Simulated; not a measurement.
# From TiO2 to SnO2

System: TiO2 (6 atoms in the cell).
Method of run 1: DFT r2SCAN, scalar-relativistic, plane waves, PAW, no spin polarisation.
System of run 2: SnO2 (I4₁/amd, 6 atoms in the cell).

On run 1: The structure was made by swapping elements on the sites of another compound; it need not be a known phase. On run 2: The structure was made by swapping elements on the sites of another compound; it need not be a known phase. It belongs to a series of runs on one base structure; here: Zr -> Sn on all its sites, cell and atoms relaxed. Text and figures count atoms from 1; the logs count them from 0 in places.

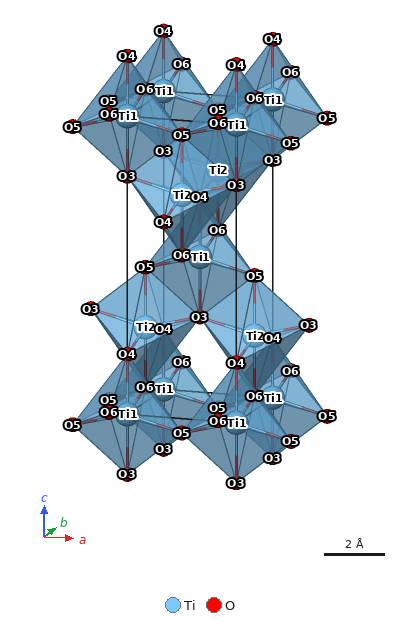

Fig. 1: The structure as given in the input (polyhedral view of the cell 2 times as large as that of the calculation, set on its symmetry axes, seen slightly off an axis; polyhedra are completed across the faces of the cell; atoms are numbered from 1 in the order of the input).

Input file, run 1:
```yaml
crystal:
  lattice:
    - [-1.9434042868, 1.9434042868, 5.1793129748]
    - [1.9434042868, -1.9434042868, 5.1793129748]
    - [1.9434042868, 1.9434042868, -5.1793129748]
  atoms:
    - { symbol: Ti, position: [0.0, 0.0, 0.0] }
    - { symbol: Ti, position: [0.75, 0.25, 0.5] }
    - { symbol: O, position: [0.7986385814, 0.7986385814, 0.0] }
    - { symbol: O, position: [0.2013614186, 0.2013614186, 0.0] }
    - { symbol: O, position: [0.9513614186, 0.4513614186, 0.5] }
    - { symbol: O, position: [0.5486385814, 0.0486385814, 0.5] }
basis:
  ecutwfc: 500
kpoints:
  mp_grid: { grid: [8, 8, 8] }
hamiltonian:
  xc: r2scan
scf:
  occupations: { method: gaussian, width: 0.1 }
output:
  forces: true
  stress: true
  eigenvalues: true
relax:
  adjacent_minimum: "off"
  f_tol: 0.05
  max_steps: 60
  cell: { stress_tol: 0.5 }
```

Launched with:
```bash
dft run input.yaml --threads 1 --pin off --max-ram 2560MiB --backend cpu --events-out ev --progress --plain --runs-dir out
```

Hardware: 1 thread of Intel Xeon (Granite Rapids), 192 GiB of memory available, shared host.

Output, shortened to warnings, some set-up lines, iterations and results (run 1):
```
Basis set: ecut = 500 eV, 1987 PW (Γ), FFT grids on a1+a3, a2+a3, a3, exchange–correlation on 120×120×180 points (64 copies of the dense FFT grid, shifted against one another)
Symmetry: 16 space group operations
k-points: 59 of 512
Initial density: superposition of atomic densities (neutral atoms: chi_scale 0, normalization atom), corrected by the library's trained network
[...]
SCF iter   1: F=—  HF=-7291.955646 eV  |F-HF|=—  |Δ(HF+E_count)|=         —  Δρ=2.65e-2  dr2=6.77e-1  dr2_τ=3.26e-1  ethr=1.77e-3  ⟨swp⟩=4.2  Hψ=7066  notcnv=0
SCF iter   2: F=—  HF=-7291.966248 eV  |F-HF|=—  |Δ(HF+E_count)|=   1.06e-2  Δρ=1.58e-2  dr2=1.28e-1  dr2_τ=4.52e-2  ethr=1.41e-3  ⟨swp⟩=3.0  Hψ=3841  notcnv=0  defer=101
SCF iter   3: F=—  HF=-7291.948366 eV  |F-HF|=—  |Δ(HF+E_count)|=   1.79e-2  Δρ=4.06e-3  dr2=9.23e-3  dr2_τ=6.68e-4  ethr=2.66e-4  ⟨swp⟩=2.0  Hψ=2630  notcnv=0  defer=101
SCF iter   4: F=—  HF=-7291.948235 eV  |F-HF|=—  |Δ(HF+E_count)|=   1.31e-4  Δρ=1.36e-3  dr2=1.02e-3  dr2_τ=1.56e-4  ethr=1.92e-5  ⟨swp⟩=2.0  Hψ=2265  notcnv=0  defer=101
SCF iter   5: F=—  HF=-7291.948293 eV  |F-HF|=—  |Δ(HF+E_count)|=   5.77e-5  Δρ=2.70e-4  dr2=9.19e-5  dr2_τ=3.96e-6  ethr=2.13e-6  ⟨swp⟩=2.0  Hψ=2315  notcnv=0  defer=101
[... 41 lines ...]
SCF iter   3: F=—  HF=-7292.663111 eV  |F-HF|=—  |Δ(HF+E_count)|=   6.36e-6  Δρ=9.90e-5  dr2=6.16e-6  dr2_τ=6.06e-7  ethr=8.34e-9  ⟨swp⟩=2.0  Hψ=2714  notcnv=0
SCF iter   4: F=—  HF=-7292.663110 eV  |F-HF|=—  |Δ(HF+E_count)|=   1.17e-6  Δρ=1.10e-5  dr2=2.14e-8  dr2_τ=1.73e-8  ethr=8.34e-9  ⟨swp⟩=2.1  Hψ=2534  notcnv=0
SCF iter   5: F=-7292.663110 eV  HF=-7292.663110 eV  |F-HF|=3.91e-9  |Δ(HF+E_count)|=   4.63e-8  Δρ=3.89e-6  dr2=1.94e-9  dr2_τ=2.10e-9  ethr=1.25e-11  ⟨swp⟩=5.1  Hψ=6181  …
SCF 6 converged in 5 iterations: F = -7292.663110 eV  dr2 = 1.94e-9
relax step   6: F+E_penalty+E_count = -7292.66311025 eV  Δ(F+E_penalty+E_count) = +6.682e-3 eV  max|allowed force component| = 2.453e-2 eV/Å  Δτ_max = 0.0000 Å  P = +0.102 …
basis re-selected at this cell: Δ(F+E_penalty+E_count) = +6.682e-3 eV, ΔP = +0.045 GPa vs the last step (what re-selecting the basis moved, of the pressure what is left beyond the Pulay correction that the steps carried, after the strain that the cell walked since its last selection, with what the …
SCF converged after 5 iterations
Free energy (F): -7292.663110 eV
Harris-Foulkes:  -7292.663110 eV  (|F-HF|=3.91e-9)
Internal energy: -7292.663110 eV  (E = F + TS)
E sigma→0 (E₀):  -7292.663110 eV
Fermi energy:    8.160052 eV
--- Per-component energies (eV) ---
  E_band       = -507.917441
  E_kinetic    = 1251.796746
  E_local      = -3572.958451  (includes V_loc(G=0)·N_el)
  E_nonlocal   = 191.972630
  E_hartree    = 1383.547293
  E_xc         = -482.730192
  E_vxc        = -693.339963  (∫ρ·V_xc dr)
  E_paw        = -2747.632453  (= ΣΔE_a)
  E_vpaw       = -498.349249  (= ΣTr[D̂ρ^β])
  E_aug_tail   = 0.004372  (compensation charges beyond the density's cutoff)
  E_vtau       = 45.862181  (kinetic-family band-sum trace: ∫τ·v_τ [+ j·A + Jᵃ·Aᵃ] dr)
  E_ewald      = -3316.028378
  E_core_change = -0.634678  (= ΣΔE_core)
  E_smearing   = -0.000000  (= −TS)
  E_closure    = 0.000000  (closes the sum)
  Σ components = -7292.663110   (vs F -7292.663110, Δ=0.00e0)
--- Forces (eV/Å), atoms counted from 1 ---
  atom   1  Ti    -0.00000000     0.00000000     0.00000000
  atom   2  Ti     0.00000000    -0.00000000     0.00000000
  atom   3  O      0.00000000     0.00000000    -0.02452987
  atom   4  O      0.00000000     0.00000000     0.02452987
  atom   5  O      0.00000000     0.00000000     0.02452987
  atom   6  O      0.00000000     0.00000000    -0.02452987
  max |Σ_I F_I| component: 3.04e-18 eV/Å
--- Stress (GPa, compression-positive) ---
        0.046995       0.000000       0.000000
        0.000000       0.046995      -0.000000
        0.000000       0.000000       0.210772
  P = ⅓ Tr σ = 0.1016 GPa (1.016 kbar)
--- Relaxed structure (5 steps of the walk, 5 accepted, 1 SCFs on fresh bases) ---
  F+E_penalty+E_count = -7292.66311025 eV   max|allowed force component| = 2.453e-2 eV/Å   (the final SCF, on the basis selected at the relaxed cell)
  cell:  # Å, volume = 68.3972 Å³
    - [-1.8883909562042862, 1.8883909562042862, 4.795064172200886]
    - [1.8883909562042862, -1.8883909562042862, 4.795064172200886]
[...]
```

For run 2 the input was changed thus:
```diff
-    - [-1.9434042868, 1.9434042868, 5.1793129748]
-    - [1.9434042868, -1.9434042868, 5.1793129748]
-    - [1.9434042868, 1.9434042868, -5.1793129748]
+    - [-1.8539208298, 1.8539208298, 4.9408330902]
+    - [1.8539208298, -1.8539208298, 4.9408330902]
+    - [1.8539208298, 1.8539208298, -4.9408330902]
-    - { symbol: Ti, position: [0.0, 0.0, 0.0] }
-    - { symbol: Ti, position: [0.75, 0.25, 0.5] }
+    - { symbol: Sn, position: [0.0, 0.0, 0.0] }
+    - { symbol: Sn, position: [0.75, 0.25, 0.5] }
```

Predict how the results change.

The total energies belong to different systems, so their difference says nothing on which is more stable or more accurate. The gap on the mesh goes from 2.58 to 2.34 eV. The volume per atom goes from 11.40 to 13.58 Å³. The SCF takes 38 iterations over all geometry steps against 39.

Output, shortened to warnings, some set-up lines, iterations and results (run 2):
```
Basis set: ecut = 500 eV, 1727 PW (Γ), FFT grids on a1+a3, a2+a3, a3, exchange–correlation on 120×120×180 points (64 copies of the dense FFT grid, shifted against one another)
Symmetry: 16 space group operations
k-points: 59 of 512
Initial density: superposition of atomic densities (neutral atoms: chi_scale 0, normalization atom), corrected by the library's trained network
[...]
SCF iter   1: F=—  HF=-14349.741782 eV  |F-HF|=—  |Δ(HF+E_count)|=         —  Δρ=1.16e-2  dr2=6.02e-2  dr2_τ=4.79e-1  ethr=1.77e-3  ⟨swp⟩=6.2  Hψ=8524  notcnv=0  defer=2
SCF iter   2: F=—  HF=-14349.925894 eV  |F-HF|=—  |Δ(HF+E_count)|=   1.84e-1  Δρ=7.00e-3  dr2=1.69e-2  dr2_τ=1.11e-3  ethr=1.16e-4  ⟨swp⟩=2.0  Hψ=4140  notcnv=0  defer=99
SCF iter   3: F=—  HF=-14349.926529 eV  |F-HF|=—  |Δ(HF+E_count)|=   6.35e-4  Δρ=8.12e-4  dr2=2.05e-4  dr2_τ=5.25e-5  ethr=3.26e-5  ⟨swp⟩=2.6  Hψ=2623  notcnv=0  defer=99
SCF iter   4: F=—  HF=-14349.926614 eV  |F-HF|=—  |Δ(HF+E_count)|=   8.52e-5  Δρ=2.40e-4  dr2=3.99e-5  dr2_τ=2.88e-6  ethr=3.95e-7  ⟨swp⟩=2.0  Hψ=3323  notcnv=0  defer=99
SCF iter   5: F=—  HF=-14349.926609 eV  |F-HF|=—  |Δ(HF+E_count)|=   5.48e-6  Δρ=7.56e-5  dr2=3.19e-6  dr2_τ=2.93e-7  ethr=7.68e-8  ⟨swp⟩=2.4  Hψ=2958  notcnv=0  defer=99
[... 40 lines ...]
SCF iter   3: F=—  HF=-14351.913344 eV  |F-HF|=—  |Δ(HF+E_count)|=   3.63e-4  Δρ=4.68e-5  dr2=4.62e-7  dr2_τ=8.28e-7  ethr=6.48e-9  ⟨swp⟩=2.0  Hψ=3310  notcnv=0
SCF iter   4: F=—  HF=-14351.913347 eV  |F-HF|=—  |Δ(HF+E_count)|=   3.94e-6  Δρ=5.81e-6  dr2=1.21e-8  dr2_τ=5.10e-9  ethr=8.89e-10  ⟨swp⟩=2.0  Hψ=2832  notcnv=0
SCF iter   5: F=-14351.913348 eV  HF=-14351.913348 eV  |F-HF|=2.05e-9  |Δ(HF+E_count)|=   2.21e-8  Δρ=1.07e-6  dr2=4.31e-10  dr2_τ=2.85e-10  ethr=1.15e-11  ⟨swp⟩=6.1  Hψ=7646 …
SCF 6 converged in 5 iterations: F = -14351.913348 eV  dr2 = 4.31e-10
relax step   6: F+E_penalty+E_count = -14351.91334750 eV  Δ(F+E_penalty+E_count) = -1.157e-2 eV  max|allowed force component| = 8.984e-3 eV/Å  Δτ_max = 0.0000 Å  P = +0.185 …
basis re-selected at this cell: Δ(F+E_penalty+E_count) = -1.157e-2 eV, ΔP = +0.149 GPa vs the last step (what re-selecting the basis moved, of the pressure what is left beyond the Pulay correction that the steps carried, after the strain that the cell walked since its last selection, with what the …
SCF converged after 5 iterations
Free energy (F): -14351.913348 eV
Harris-Foulkes:  -14351.913348 eV  (|F-HF|=2.05e-9)
Internal energy: -14351.913348 eV  (E = F + TS)
E sigma→0 (E₀):  -14351.913348 eV
Fermi energy:    7.812908 eV
--- Per-component energies (eV) ---
  E_band       = -256.780072
  E_kinetic    = 1085.283870
  E_local      = -3554.588485  (includes V_loc(G=0)·N_el)
  E_nonlocal   = 131.557259
  E_hartree    = 1790.582306
  E_xc         = -1035.346944
  E_vxc        = -622.412814  (∫ρ·V_xc dr)
  E_paw        = -8986.196876  (= ΣΔE_a)
  E_vpaw       = -917.378136  (= ΣTr[D̂ρ^β])
  E_aug_tail   = 0.003961  (compensation charges beyond the density's cutoff)
  E_vtau       = 39.588887  (kinetic-family band-sum trace: ∫τ·v_τ [+ j·A + Jᵃ·Aᵃ] dr)
  E_ewald      = -3784.551315
  E_core_change = 1.342876  (= ΣΔE_core)
  E_smearing   = -0.000000  (= −TS)
  E_closure    = 0.000000  (closes the sum)
  Σ components = -14351.913348   (vs F -14351.913348, Δ=0.00e0)
--- Forces (eV/Å), atoms counted from 1 ---
  atom   1  Sn    -0.00000000    -0.00000000     0.00000000
  atom   2  Sn     0.00000000    -0.00000000     0.00000000
  atom   3  O      0.00000000     0.00000000     0.00898428
  atom   4  O      0.00000000     0.00000000    -0.00898428
  atom   5  O      0.00000000    -0.00000000    -0.00898428
  atom   6  O     -0.00000000    -0.00000000     0.00898428
  max |Σ_I F_I| component: 6.72e-18 eV/Å
--- Stress (GPa, compression-positive) ---
        0.184204      -0.000000       0.000000
       -0.000000       0.184204      -0.000000
        0.000000      -0.000000       0.187674
  P = ⅓ Tr σ = 0.1854 GPa (1.854 kbar)
--- Relaxed structure (5 steps of the walk, 5 accepted, 1 SCFs on fresh bases) ---
  F+E_penalty+E_count = -14351.91334750 eV   max|allowed force component| = 8.984e-3 eV/Å   (the final SCF, on the basis selected at the relaxed cell)
  cell:  # Å, volume = 81.4880 Å³
    - [-1.9993254498227244, 1.9993254498227244, 5.096434449395803]
    - [1.9993254498227244, -1.9993254498227244, 5.096434449395803]
[...]
```

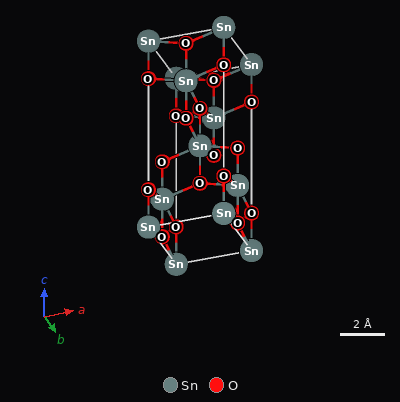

Fig. 2: The input structure of run 2 (ball-and-stick view of the cell 2 times as large as that of the calculation, set on its symmetry axes, seen at an oblique angle).

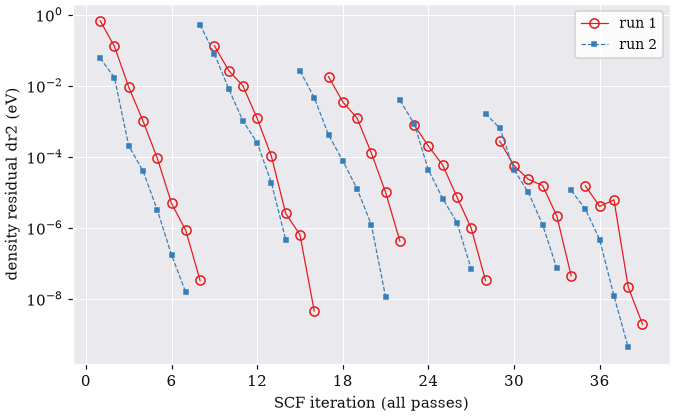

Fig. 3: Convergence of the two runs: density residual dr2 against the SCF iteration. A break in a curve parts two SCF passes. Run 1 takes 39 iterations in all, and run 2 takes 38.

The two runs side by side:

| quantity | run 1 | run 2 |
| --- | --- | --- |
| outcome | converged | converged |
| free energy per atom (eV) | −1215.4439 | −2391.9856 |
| gap on the mesh (eV) | 2.58 | 2.34 |
| pressure (GPa) | 0.10 | 0.19 |
| volume per atom (Å³) | 11.40 | 13.58 |
| largest force (eV/Å) | 0.025 | 0.009 |
| SCF iterations | 39 | 38 |
| irreducible k-points | 59 | 59 |
| wall time (shared host) | 50 s | 49 s |
